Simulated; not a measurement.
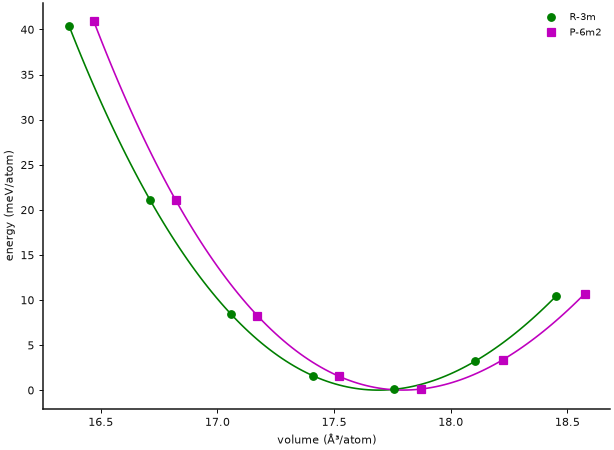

Computed with an electronic-structure code: plane-wave DFT, no spin polarisation; energies at scaled volumes of the given cell, shape and fractions fixed, counted from the fit's minimum, third-order Birch-Murnaghan fit. Level: HSE06.

- occupations: Fermi–Dirac
- smearing width: 0.05 eV
- potentials: built-in PAW
- wave cutoff: 420 eV
- density cutoff: 1680 eV

Energy against volume, with one curve for each structure, for AgAu. Each energy curve has its own zero, so the curves don't rank the structures.

Settings that differ: R-3m: k mesh 6×6×6; P-6m2: k mesh 6×6×4.

The fitted equilibrium volumes, smallest first, are R-3m 17.690, P-6m2 17.796 Å³/atom. The fitted bulk moduli, smallest first, are P-6m2 111.0, R-3m 111.1 GPa.

Keep in mind: coarse k mesh; spin-orbit coupling left out, heavy elements; the atomic fractions, and in a volume scan the shape, are frozen while scaling, which makes layered, chain and framework solids too stiff.

Cost: of two timed runs behind this (HSE06 equation of state; inputs of 2 atoms), the shorter took 80 s of wall time and the longer 2.4 min, on 2 threads of AMD EPYC 7R13 (Zen 3). The hosts were shared, so the times are rough. The program was a development build.
